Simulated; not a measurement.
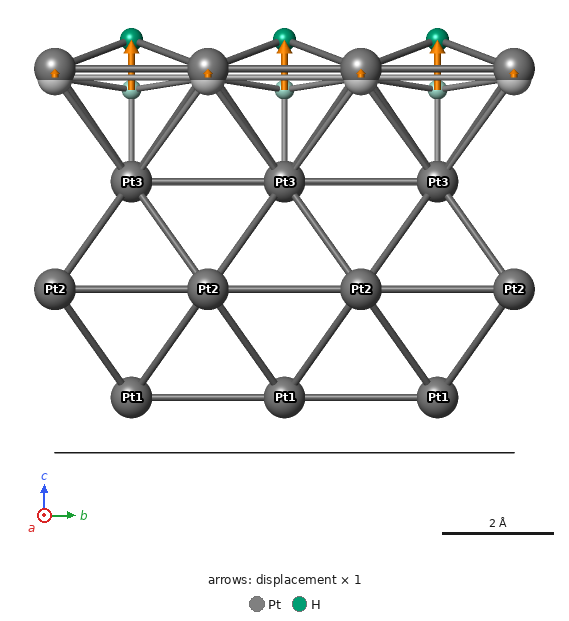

A constrained relaxation of a slab of composition HPt$_{4}$ (cut from the Fm-3m phase). The starting structure is drawn faded, the final one solid; orange arrows show the displacements, at their true length.

The picture is a ball-and-stick view of the 2 × 3 repeat of the cell, outlined in the plane, without the vacuum, seen along the a axis.

Case: H put over a Pt atom of a lower plane. The slab is the (1 0 0) face of Pt with H on it. 2 atoms are held fixed.

All numbers below come from an electronic-structure code, DFT PBEsol, scalar-relativistic, plane waves, PAW.

Input
```yaml
crystal:
  lattice:
    - [2.7704872841, 0.0, 0.0]
    - [0.0, 2.7704872841, 0.0]
    - [0.0, 0.0, 24.8770910374]
  atoms:
    - { symbol: Pt, position: [0.5, 0.5, 0.3416798205] }
    - { symbol: Pt, position: [0.0, 0.0, 0.4204281896] }
    - { symbol: Pt, position: [0.5, 0.5, 0.4982057973] }
    - { symbol: Pt, position: [0.0, 0.0, 0.5745140848] }
    - { symbol: H, position: [0.5, 0.5, 0.5656706071] }
basis:
  ecutwfc: 420
kpoints:
  mp_grid: { grid: [10, 10, 1] }
hamiltonian:
  xc: pbesol
scf:
  occupations: { method: gaussian, width: 0.1 }
output:
  forces: true
  eigenvalues: true
  write_density: true
  write_potential: true
  elf: true
  volumetric_format: npy
relax:
  adjacent_minimum: "off"
  f_tol: 0.03
  max_steps: 70
  constraints: [{ sites: [0, 1] }]
efield:
  axis: 3
  dipole_correction: true
  ramp_width: 0.04
```

Launched with:
```bash
dft run input.yaml --threads 2 --pin off --max-ram 5120MiB --backend cpu --events-out ev --progress --plain --runs-dir out
```

### What happened in the run?

The energy falls by 0.647 eV per cell of the calculation in 6 accepted moves (7 points after the start). Largest force component left free by the constraints: 2.5 eV/Å at the start, 0.016 eV/Å at the end. 1 step only repeated the SCF at the same geometry. The atom that moves furthest is H5 (0.91 Å along the normal (+c)). By element the largest moves are H 0.91 Å, Pt 0.16 Å. The cell stays as it was. Near-neighbour distances that change, for instance: Pt3–H5 1.678 → 2.572 Å, Pt3–Pt4 2.728 → 2.832 Å, Pt4–H5 1.971 → 2.029 Å, Pt2–Pt3 2.753 → 2.764 Å. Near contacts open, among them: Pt3–H5 (1.68 → 2.57 Å). Among the angles between lasting bonds that change: Pt4–H5–Pt4 167.2° → 149.9°, Pt4–H5–Pt4 89.3° → 86.1°. Cost: 64 s on 2 threads of Arm Neoverse V2, with other jobs on the host, peak memory 0.48 GiB.

Limits of the set-up: the periodic images lie only 2.8 Å apart, so the values are limited by the cell's size.
